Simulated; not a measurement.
# Ta5HC: geometry relaxation (part 1 of 2)

Ta5HC (slab, 7 atoms in the cell), computed with DFT, PBEsol, plane waves, PAW, no spin polarisation.

The structure derives from an entry of the Crystallography Open Database. The input holds or restrains some coordinates.

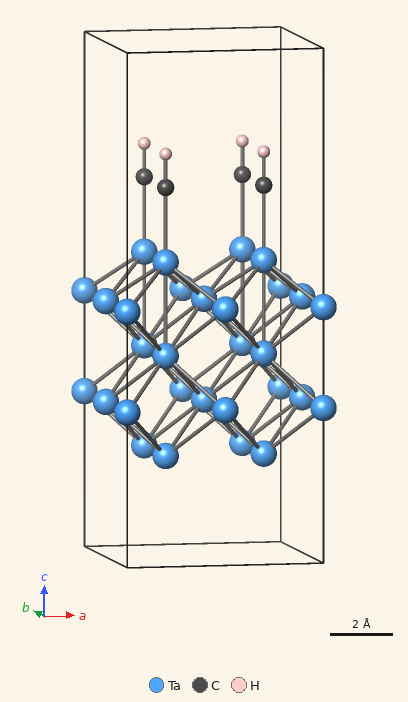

*The input geometry (ball-and-stick view of the 2 × 2 repeat of the cell, with the vacuum cut short, seen slightly off an axis). An atom can appear more than once, as a periodic image.*

The input
```yaml
crystal:
  lattice:
    - [3.2805195243, 0.0, 0.0]
    - [0.0, 3.2805195243, 0.0]
    - [0.0, 0.0, 26.6610390486]
  atoms:
    - { symbol: Ta, position: [0.5, 0.5, 0.3188172818] }
    - { symbol: Ta, position: [0.0, 0.0, 0.3803400064] }
    - { symbol: Ta, position: [0.5, 0.5, 0.4421150273] }
    - { symbol: Ta, position: [0.0, 0.0, 0.5046209748] }
    - { symbol: Ta, position: [0.5, 0.5, 0.5575175654] }
    - { symbol: C, position: [0.5, 0.5, 0.6497870375] }
    - { symbol: H, position: [0.5, 0.5, 0.6910457446] }
basis:
  ecutwfc: 420
  xc_grid: 1
kpoints:
  mp_grid: { grid: [9, 9, 1] }
hamiltonian:
  xc: pbesol
scf:
  occupations: { method: gaussian, width: 0.1 }
output:
  forces: true
  eigenvalues: true
relax:
  adjacent_minimum: "off"
  f_tol: 0.03
  max_steps: 70
  constraints: [{ sites: [0, 1] }]
efield:
  axis: 3
  dipole_correction: true
  ramp_width: 0.04
```

Launch command:
```bash
dft run input.yaml --threads 1 --pin off --max-ram 2560MiB --backend cpu --events-out ev --progress --plain --runs-dir out
```

The program's output
```
Engine: dft, x86_64-unknown-linux-gnu
Pseudopotentials: kind: paw
Pseudopotential: Ta, paw, valence charge 13, recommended cutoff 420 eV (normal), Ta.paw
Pseudopotential: C, paw, valence charge 4, recommended cutoff 420 eV (normal), C.paw
Pseudopotential: H, paw, valence charge 1, recommended cutoff 420 eV (normal), H.paw
Functional definition: PBEsol
  exchange = pbesol_x
  correlation = pbesol_c
Crystal: 7 atoms, lattice volume = 286.921 Å³
Basis set: ecut = 420 eV, 5689 PW (Γ)
Bands: 42, of which v1, the nominal top of the filled ones, is band 35 counted from 1 (34 counted from 0)
Symmetry: 8 space group operations
Space group: P4mm (ITA 99), of the structure as read, at distance tolerance 6.6e-5 Å
k-points: 15 of 81
Non-local potential: Ta, projectors of the file, l = 0: 3, l = 1: 2, l = 2: 2, l = 3: 1
Non-local potential: C, projectors of the file, l = 0: 2, l = 1: 2, l = 2: 1
Non-local potential: H, projectors of the file, l = 0: 2, l = 1: 1
PAW form: soft (Blöchl's): semilocal exchange-correlation on the pseudo side does not see the compensation charge
PAW frozen core: Ta, regenerated for the run's functional, and the local potential with it (the file was generated under x = pbe(κ = 0.804, μ = 0.2195149727645171), c = pbe(β = 0.06672455060314922))
PAW frozen core: C, regenerated for the run's functional, and the local potential with it (the file was generated under x = pbe(κ = 0.804, μ = 0.2195149727645171), c = pbe(β = 0.06672455060314922))
PAW one-centre angular grid: Ta, 590 points (default); XC on 64 Gauss nodes
PAW one-centre angular grid: C, 110 points (default); XC on 64 Gauss nodes
PAW one-centre angular grid: H, 110 points (default); XC on 64 Gauss nodes
Initial density: superposition of atomic densities (neutral atoms: chi_scale 0, normalization atom), corrected by the library's trained network
Initial wavefunctions: pseudopotential atomic-orbital guess
Functional: x = pbesol(κ = 0.804, μ = 0.12345679012345678), c = pbesol(β = 0.046)
SCF iter   1: F=—  HF=-49287.408769 eV  |F-HF|=—  |Δ(HF+E_count)|=         —  Δρ=7.90e-3  dr2=4.35e0  ethr=1.77e-3  p=-0.027 e·Å  D=-1.67e-2 V/Å  ΔV_dip=0.45 eV  dr2_dipole=9.64e-1  V_vac-E_F(+/−)=4.86/4.41 eV  ⟨swp⟩=7.5  Hψ=2846  notcnv=0
efield: sawtooth ramp at fractional position 0.9849 (placed from the atoms, in the widest stretch of the axis that holds none; the zero of the levels goes with the place), width 0.0400; the density the first Hamiltonian is built on has a dipole p = -0.027 e·Å; the dipole correction subtracts the counter field D = -1.67e-2 V/Å, which shifts the + side's vacuum level by +0.45 eV against the − side's; the planar-averaged density in the ramp window peaks in size at 4.8e-5 e/Å³
preconditioner: auto → LDOS  [metal: Δε(μ)=0.028 eV  Ē_g=4.020 eV  σ=0.100 eV  W_gap=0.15  n_scr=54 (ndim 8)  ℏωp=12.0 eV  f_vac=0.537  D(μ)=6.06/eV (n_scr^D=28)  β→1.0]
SCF iter   2: F=—  HF=-49287.304325 eV  |F-HF|=—  |Δ(HF+E_count)|=   1.04e-1  Δρ=3.46e-3  dr2=2.04e-1  ethr=1.77e-3  p=-0.012 e·Å  D=-7.73e-3 V/Å  ΔV_dip=0.21 eV  dr2_dipole=1.01e-2  V_vac-E_F(+/−)=4.16/3.95 eV  ⟨swp⟩=2.7  Hψ=843  notcnv=0  defer=23
SCF iter   3: F=—  HF=-49287.294278 eV  |F-HF|=—  |Δ(HF+E_count)|=   1.00e-2  Δρ=9.74e-4  dr2=1.87e-2  ethr=2.91e-4  p=-0.008 e·Å  D=-4.99e-3 V/Å  ΔV_dip=0.13 eV  dr2_dipole=2.02e-3  V_vac-E_F(+/−)=4.26/4.12 eV  ⟨swp⟩=2.0  Hψ=825  notcnv=0  defer=24
SCF iter   4: F=—  HF=-49287.293640 eV  |F-HF|=—  |Δ(HF+E_count)|=   6.38e-4  Δρ=3.00e-4  dr2=8.10e-4  ethr=2.68e-5  p=-0.006 e·Å  D=-4.04e-3 V/Å  ΔV_dip=0.11 eV  dr2_dipole=3.06e-5  V_vac-E_F(+/−)=4.22/4.12 eV  ⟨swp⟩=2.2  Hψ=899  notcnv=0  defer=23
SCF iter   5: F=—  HF=-49287.293627 eV  |F-HF|=—  |Δ(HF+E_count)|=   1.26e-5  Δρ=1.13e-4  dr2=7.84e-5  ethr=1.16e-6  p=-0.005 e·Å  D=-3.23e-3 V/Å  ΔV_dip=0.09 eV  dr2_dipole=1.18e-6  V_vac-E_F(+/−)=4.22/4.13 eV  ⟨swp⟩=2.2  Hψ=969  notcnv=0  defer=23
SCF iter   6: F=-49287.293629 eV  HF=-49287.293631 eV  |F-HF|=1.95e-6  |Δ(HF+E_count)|=   3.40e-6  Δρ=3.55e-5  dr2=6.11e-6  ethr=3.21e-8  p=-0.005 e·Å  D=-3.24e-3 V/Å  ΔV_dip=0.09 eV  dr2_dipole=2.49e-7  V_vac-E_F(+/−)=4.22/4.13 eV  ⟨swp⟩=14.3  Hψ=3177  notcnv=0
SCF 1 converged in 6 iterations: F = -49287.293629 eV  dr2 = 6.11e-6
  greatest PAW one-centre occupation: 1.000 electrons in one spin orbital (limit 2), on the Ta atom at site 3 (counted from 0), in its partial waves of l = 0
relax step   1: F+E_penalty+E_count = -49287.29362857 eV  Δ(F+E_penalty+E_count) = +0.000e0 eV  max|allowed force component| = 4.208e0 eV/Å  Δτ_max = 0.0000 Å  (6 SCF iters, dr2 threshold 2.25e-5 eV, accepted)
Initial density: handed on by an earlier stage of this run
Initial wavefunctions: those handed on with the density
SCF iter   1: F=—  HF=-49288.567150 eV  |F-HF|=—  |Δ(HF+E_count)|=         —  Δρ=1.69e-2  dr2=6.39e0  ethr=3.10e-3  p=-0.005 e·Å  D=-3.25e-3 V/Å  ΔV_dip=0.09 eV  dr2_dipole=1.48e0  V_vac-E_F(+/−)=4.23/4.14 eV  ⟨swp⟩=5.7  Hψ=1521  notcnv=0  defer=17
efield: sawtooth ramp at fractional position 0.9849 (handed on by an earlier solve), width 0.0400; the density the first Hamiltonian is built on has a dipole p = -0.005 e·Å; the dipole correction subtracts the counter field D = -3.25e-3 V/Å, which shifts the + side's vacuum level by +0.09 eV against the − side's; the planar-averaged density in the ramp window peaks in size at 1.6e-6 e/Å³
preconditioner: auto → LDOS  [metal: Δε(μ)=0.006 eV  Ē_g=4.024 eV  σ=0.100 eV  W_gap=0.03  n_scr=54 (ndim 8)  ℏωp=12.0 eV  f_vac=0.537  D(μ)=8.03/eV (n_scr^D=62)  β→1.0]
SCF iter   2: F=—  HF=-49288.321527 eV  |F-HF|=—  |Δ(HF+E_count)|=   2.46e-1  Δρ=6.34e-3  dr2=4.32e-1  ethr=3.10e-3  p=0.005 e·Å  D=3.15e-3 V/Å  ΔV_dip=-0.08 eV  dr2_dipole=5.76e-2  V_vac-E_F(+/−)=4.01/4.09 eV  ⟨swp⟩=2.7  Hψ=1051  notcnv=0  defer=17
SCF iter   3: F=—  HF=-49288.316858 eV  |F-HF|=—  |Δ(HF+E_count)|=   4.67e-3  Δρ=3.20e-3  dr2=1.49e-1  ethr=6.17e-4  p=-0.014 e·Å  D=-9.05e-3 V/Å  ΔV_dip=0.24 eV  dr2_dipole=3.54e-2  V_vac-E_F(+/−)=4.39/4.15 eV  ⟨swp⟩=2.2  Hψ=1107  notcnv=0  defer=18
SCF iter   4: F=—  HF=-49288.300499 eV  |F-HF|=—  |Δ(HF+E_count)|=   1.64e-2  Δρ=9.78e-4  dr2=2.04e-2  ethr=2.12e-4  p=-0.011 e·Å  D=-7.05e-3 V/Å  ΔV_dip=0.19 eV  dr2_dipole=4.82e-3  V_vac-E_F(+/−)=4.30/4.11 eV  ⟨swp⟩=2.0  Hψ=985  notcnv=0  defer=18
SCF iter   5: F=—  HF=-49288.300482 eV  |F-HF|=—  |Δ(HF+E_count)|=   1.75e-5  Δρ=2.88e-4  dr2=2.27e-3  ethr=2.91e-5  p=-0.011 e·Å  D=-6.73e-3 V/Å  ΔV_dip=0.18 eV  dr2_dipole=1.16e-3  V_vac-E_F(+/−)=4.29/4.11 eV  ⟨swp⟩=1.5  Hψ=638  notcnv=0  defer=18
SCF iter   6: F=—  HF=-49288.300430 eV  |F-HF|=—  |Δ(HF+E_count)|=   5.21e-5  Δρ=9.01e-5  dr2=1.20e-4  ethr=3.24e-6  p=-0.011 e·Å  D=-7.09e-3 V/Å  ΔV_dip=0.19 eV  dr2_dipole=9.08e-6  V_vac-E_F(+/−)=4.29/4.10 eV  ⟨swp⟩=2.0  Hψ=798  notcnv=0  defer=18
SCF iter   7: F=-49288.300419 eV  HF=-49288.300426 eV  |F-HF|=7.93e-6  |Δ(HF+E_count)|=   3.17e-6  Δρ=2.60e-5  dr2=9.92e-6  ethr=1.43e-7  p=-0.011 e·Å  D=-6.93e-3 V/Å  ΔV_dip=0.18 eV  dr2_dipole=6.70e-8  V_vac-E_F(+/−)=4.29/4.10 eV  ⟨swp⟩=12.7  Hψ=3140  notcnv=0
SCF 2 converged in 7 iterations: F = -49288.300419 eV  dr2 = 9.92e-6
relax step   2: F+E_penalty+E_count = -49288.30041854 eV  Δ(F+E_penalty+E_count) = -1.007e0 eV  max|allowed force component| = 2.733e0 eV/Å  Δτ_max = 0.1954 Å  (7 SCF iters, dr2 threshold 1.00e-4 eV, accepted)
SCF iter   1: F=—  HF=-49289.528182 eV  |F-HF|=—  |Δ(HF+E_count)|=         —  Δρ=2.87e-2  dr2=2.05e1  ethr=3.10e-3  p=-0.011 e·Å  D=-6.93e-3 V/Å  ΔV_dip=0.18 eV  dr2_dipole=5.24e0  V_vac-E_F(+/−)=4.37/4.19 eV  ⟨swp⟩=6.3  Hψ=2168  notcnv=1  defer=5
efield: sawtooth ramp at fractional position 0.9849 (handed on by an earlier solve), width 0.0400; the density the first Hamiltonian is built on has a dipole p = -0.011 e·Å; the dipole correction subtracts the counter field D = -6.93e-3 V/Å, which shifts the + side's vacuum level by +0.18 eV against the − side's; the planar-averaged density in the ramp window peaks in size at 3.0e-6 e/Å³
preconditioner: auto → LDOS  [metal: Δε(μ)=0.017 eV  Ē_g=4.225 eV  σ=0.100 eV  W_gap=0.10  n_scr=54 (ndim 8)  ℏωp=12.0 eV  f_vac=0.543  D(μ)=5.90/eV (n_scr^D=20)  β→1.0]
SCF iter   2: F=—  HF=-49288.958993 eV  |F-HF|=—  |Δ(HF+E_count)|=   5.69e-1  Δρ=2.29e-2  dr2=1.63e1  ethr=3.10e-3  p=0.005 e·Å  D=2.89e-3 V/Å  ΔV_dip=-0.08 eV  dr2_dipole=5.80e0  V_vac-E_F(+/−)=3.90/3.98 eV  ⟨swp⟩=3.3  Hψ=1178  notcnv=0  defer=23
SCF iter   3: F=—  HF=-49288.554864 eV  |F-HF|=—  |Δ(HF+E_count)|=   4.04e-1  Δρ=6.53e-3  dr2=2.12e0  ethr=3.10e-3  p=-0.017 e·Å  D=-1.08e-2 V/Å  ΔV_dip=0.29 eV  dr2_dipole=7.84e-1  V_vac-E_F(+/−)=4.43/4.14 eV  ⟨swp⟩=2.5  Hψ=1013  notcnv=0  defer=16
SCF iter   4: F=—  HF=-49288.505435 eV  |F-HF|=—  |Δ(HF+E_count)|=   4.94e-2  Δρ=2.65e-3  dr2=3.22e-1  ethr=3.03e-3  p=-0.036 e·Å  D=-2.30e-2 V/Å  ΔV_dip=0.61 eV  dr2_dipole=1.17e-1  V_vac-E_F(+/−)=4.70/4.09 eV  ⟨swp⟩=1.3  Hψ=662  notcnv=0  defer=14
SCF iter   5: F=—  HF=-49288.498299 eV  |F-HF|=—  |Δ(HF+E_count)|=   7.14e-3  Δρ=6.19e-4  dr2=4.67e-3  ethr=4.61e-4  p=-0.036 e·Å  D=-2.30e-2 V/Å  ΔV_dip=0.61 eV  dr2_dipole=7.56e-4  V_vac-E_F(+/−)=4.68/4.07 eV  ⟨swp⟩=1.1  Hψ=616  notcnv=0  defer=16
SCF iter   6: F=—  HF=-49288.498321 eV  |F-HF|=—  |Δ(HF+E_count)|=   2.24e-5  Δρ=1.52e-4  dr2=2.11e-4  ethr=6.67e-6  p=-0.037 e·Å  D=-2.36e-2 V/Å  ΔV_dip=0.63 eV  dr2_dipole=6.43e-6  V_vac-E_F(+/−)=4.69/4.06 eV  ⟨swp⟩=2.2  Hψ=871  notcnv=0  defer=16
SCF iter   7: F=-49288.498313 eV  HF=-49288.498344 eV  |F-HF|=3.11e-5  |Δ(HF+E_count)|=   2.28e-5  Δρ=4.25e-5  dr2=3.39e-5  ethr=1.43e-7  p=-0.037 e·Å  D=-2.33e-2 V/Å  ΔV_dip=0.62 eV  dr2_dipole=5.15e-6  V_vac-E_F(+/−)=4.68/4.06 eV  ⟨swp⟩=13.5  Hψ=3609  notcnv=0
SCF 3 converged in 7 iterations: F = -49288.498313 eV  dr2 = 3.39e-5
relax step   3: F+E_penalty+E_count = -49288.49831266 eV  Δ(F+E_penalty+E_count) = -1.979e-1 eV  max|allowed force component| = 4.084e0 eV/Å  Δτ_max = 0.1950 Å  (7 SCF iters, dr2 threshold 1.00e-4 eV, accepted)
SCF iter   1: F=—  HF=-49289.078915 eV  |F-HF|=—  |Δ(HF+E_count)|=         —  Δρ=2.27e-2  dr2=1.40e1  ethr=3.10e-3  p=-0.037 e·Å  D=-2.33e-2 V/Å  ΔV_dip=0.62 eV  dr2_dipole=4.50e0  V_vac-E_F(+/−)=4.66/4.04 eV  ⟨swp⟩=5.7  Hψ=1685  notcnv=0  defer=8
efield: sawtooth ramp at fractional position 0.9849 (handed on by an earlier solve), width 0.0400; the density the first Hamiltonian is built on has a dipole p = -0.037 e·Å; the dipole correction subtracts the counter field D = -2.33e-2 V/Å, which shifts the + side's vacuum level by +0.62 eV against the − side's; the planar-averaged density in the ramp window peaks in size at 1.2e-6 e/Å³
preconditioner: auto → LDOS  [metal: Δε(μ)=0.024 eV  Ē_g=4.073 eV  σ=0.100 eV  W_gap=0.13  n_scr=54 (ndim 8)  ℏωp=12.0 eV  f_vac=0.549  D(μ)=9.88/eV (n_scr^D=72)  β→1.0]
SCF iter   2: F=—  HF=-49288.759309 eV  |F-HF|=—  |Δ(HF+E_count)|=   3.20e-1  Δρ=8.24e-3  dr2=2.07e0  ethr=3.10e-3  p=-0.038 e·Å  D=-2.41e-2 V/Å  ΔV_dip=0.64 eV  dr2_dipole=6.04e-1  V_vac-E_F(+/−)=4.68/4.04 eV  ⟨swp⟩=2.3  Hψ=817  notcnv=0  defer=16
SCF iter   3: F=—  HF=-49288.703788 eV  |F-HF|=—  |Δ(HF+E_count)|=   5.55e-2  Δρ=3.20e-3  dr2=7.13e-2  ethr=2.96e-3  p=-0.029 e·Å  D=-1.81e-2 V/Å  ΔV_dip=0.48 eV  dr2_dipole=1.43e-5  V_vac-E_F(+/−)=4.56/4.08 eV  ⟨swp⟩=1.9  Hψ=663  notcnv=0  defer=16
SCF iter   4: F=—  HF=-49288.693439 eV  |F-HF|=—  |Δ(HF+E_count)|=   1.03e-2  Δρ=9.49e-4  dr2=1.05e-2  ethr=1.02e-4  p=-0.026 e·Å  D=-1.63e-2 V/Å  ΔV_dip=0.44 eV  dr2_dipole=3.30e-4  V_vac-E_F(+/−)=4.49/4.06 eV  ⟨swp⟩=2.0  Hψ=1079  notcnv=0  defer=16
SCF iter   5: F=—  HF=-49288.692445 eV  |F-HF|=—  |Δ(HF+E_count)|=   9.94e-4  Δρ=3.02e-4  dr2=1.26e-3  ethr=1.49e-5  p=-0.026 e·Å  D=-1.63e-2 V/Å  ΔV_dip=0.44 eV  dr2_dipole=8.87e-5  V_vac-E_F(+/−)=4.50/4.06 eV  ⟨swp⟩=2.1  Hψ=818  notcnv=0  defer=16
SCF iter   6: F=—  HF=-49288.692457 eV  |F-HF|=—  |Δ(HF+E_count)|=   1.15e-5  Δρ=1.18e-4  dr2=1.61e-4  ethr=1.79e-6  p=-0.026 e·Å  D=-1.65e-2 V/Å  ΔV_dip=0.44 eV  dr2_dipole=3.30e-6  V_vac-E_F(+/−)=4.50/4.06 eV  ⟨swp⟩=2.3  Hψ=895  notcnv=0  defer=16
SCF iter   7: F=-49288.692441 eV  HF=-49288.692457 eV  |F-HF|=1.61e-5  |Δ(HF+E_count)|=   1.83e-7  Δρ=4.27e-5  dr2=2.13e-5  ethr=1.43e-7  p=-0.026 e·Å  D=-1.64e-2 V/Å  ΔV_dip=0.44 eV  dr2_dipole=4.46e-8  V_vac-E_F(+/−)=4.50/4.06 eV  ⟨swp⟩=11.9  Hψ=3007  notcnv=0
SCF 4 converged in 7 iterations: F = -49288.692441 eV  dr2 = 2.13e-5
relax step   4: F+E_penalty+E_count = -49288.69244050 eV  Δ(F+E_penalty+E_count) = -1.941e-1 eV  max|allowed force component| = 3.194e-1 eV/Å  Δτ_max = 0.1955 Å  (7 SCF iters, dr2 threshold 1.00e-4 eV, accepted)
iter 1 solved again at ethr=1.06e-3 eV; its pass at ethr=3.10e-3 eV (dr2=7.41e-1 eV) is discarded
SCF iter   1: F=—  HF=-49288.741329 eV  |F-HF|=—  |Δ(HF+E_count)|=         —  Δρ=9.46e-3  dr2=7.06e-1  ethr=1.06e-3  p=-0.026 e·Å  D=-1.64e-2 V/Å  ΔV_dip=0.44 eV  dr2_dipole=7.53e-2  V_vac-E_F(+/−)=4.46/4.03 eV  ⟨swp⟩=1.0  Hψ=2095  notcnv=0  defer=17
efield: sawtooth ramp at fractional position 0.9849 (handed on by an earlier solve), width 0.0400; the density the first Hamiltonian is built on has a dipole p = -0.026 e·Å; the dipole correction subtracts the counter field D = -1.64e-2 V/Å, which shifts the + side's vacuum level by +0.44 eV against the − side's; the planar-averaged density in the ramp window peaks in size at 6.0e-7 e/Å³
preconditioner: auto → LDOS  [metal: Δε(μ)=0.054 eV  Ē_g=4.069 eV  σ=0.100 eV  W_gap=0.29  n_scr=54 (ndim 8)  ℏωp=12.0 eV  f_vac=0.543  D(μ)=7.17/eV (n_scr^D=46)  β→1.0]
SCF iter   2: F=—  HF=-49288.702519 eV  |F-HF|=—  |Δ(HF+E_count)|=   3.88e-2  Δρ=3.19e-3  dr2=1.59e-1  ethr=1.01e-3  p=-0.026 e·Å  D=-1.62e-2 V/Å  ΔV_dip=0.43 eV  dr2_dipole=5.88e-2  V_vac-E_F(+/−)=4.55/4.12 eV  ⟨swp⟩=2.3  Hψ=898  notcnv=0  defer=17
SCF iter   3: F=—  HF=-49288.696500 eV  |F-HF|=—  |Δ(HF+E_count)|=   6.02e-3  Δρ=1.44e-3  dr2=2.66e-2  ethr=2.27e-4  p=-0.023 e·Å  D=-1.48e-2 V/Å  ΔV_dip=0.40 eV  dr2_dipole=1.37e-3  V_vac-E_F(+/−)=4.44/4.05 eV  ⟨swp⟩=2.3  Hψ=907  notcnv=0  defer=17
SCF iter   4: F=—  HF=-49288.694405 eV  |F-HF|=—  |Δ(HF+E_count)|=   2.09e-3  Δρ=4.56e-4  dr2=2.29e-3  ethr=3.79e-5  p=-0.024 e·Å  D=-1.50e-2 V/Å  ΔV_dip=0.40 eV  dr2_dipole=3.83e-4  V_vac-E_F(+/−)=4.47/4.07 eV  ⟨swp⟩=2.1  Hψ=939  notcnv=0  defer=17
SCF iter   5: F=—  HF=-49288.694571 eV  |F-HF|=—  |Δ(HF+E_count)|=   1.66e-4  Δρ=1.73e-4  dr2=3.24e-4  ethr=3.26e-6  p=-0.025 e·Å  D=-1.55e-2 V/Å  ΔV_dip=0.41 eV  dr2_dipole=3.40e-7  V_vac-E_F(+/−)=4.48/4.07 eV  ⟨swp⟩=1.9  Hψ=770  notcnv=0  defer=17
SCF iter   6: F=—  HF=-49288.694592 eV  |F-HF|=—  |Δ(HF+E_count)|=   2.10e-5  Δρ=5.08e-5  dr2=3.01e-5  ethr=4.63e-7  p=-0.025 e·Å  D=-1.56e-2 V/Å  ΔV_dip=0.42 eV  dr2_dipole=6.59e-7  V_vac-E_F(+/−)=4.48/4.07 eV  ⟨swp⟩=1.9  Hψ=752  notcnv=0  defer=17
SCF iter   7: F=-49288.694591 eV  HF=-49288.694592 eV  |F-HF|=1.08e-6  |Δ(HF+E_count)|=   1.61e-7  Δρ=1.65e-5  dr2=2.06e-6  ethr=9.11e-9  p=-0.025 e·Å  D=-1.57e-2 V/Å  ΔV_dip=0.42 eV  dr2_dipole=1.98e-7  V_vac-E_F(+/−)=4.48/4.07 eV  ⟨swp⟩=13.5  Hψ=3185  notcnv=0
SCF 5 converged in 7 iterations: F = -49288.694591 eV  dr2 = 2.06e-6
relax step   5: F+E_penalty+E_count = -49288.69459100 eV  Δ(F+E_penalty+E_count) = -2.150e-3 eV  max|allowed force component| = 1.543e-1 eV/Å  Δτ_max = 0.0911 Å  (7 SCF iters, dr2 threshold 6.38e-6 eV, accepted)
```

The run behind this (7 atoms in its input) took 85 s (wall time) on one thread of Intel Xeon Platinum 8375C (Ice Lake), with a peak memory of 0.55 GiB. The host was shared, and the program was a development build.
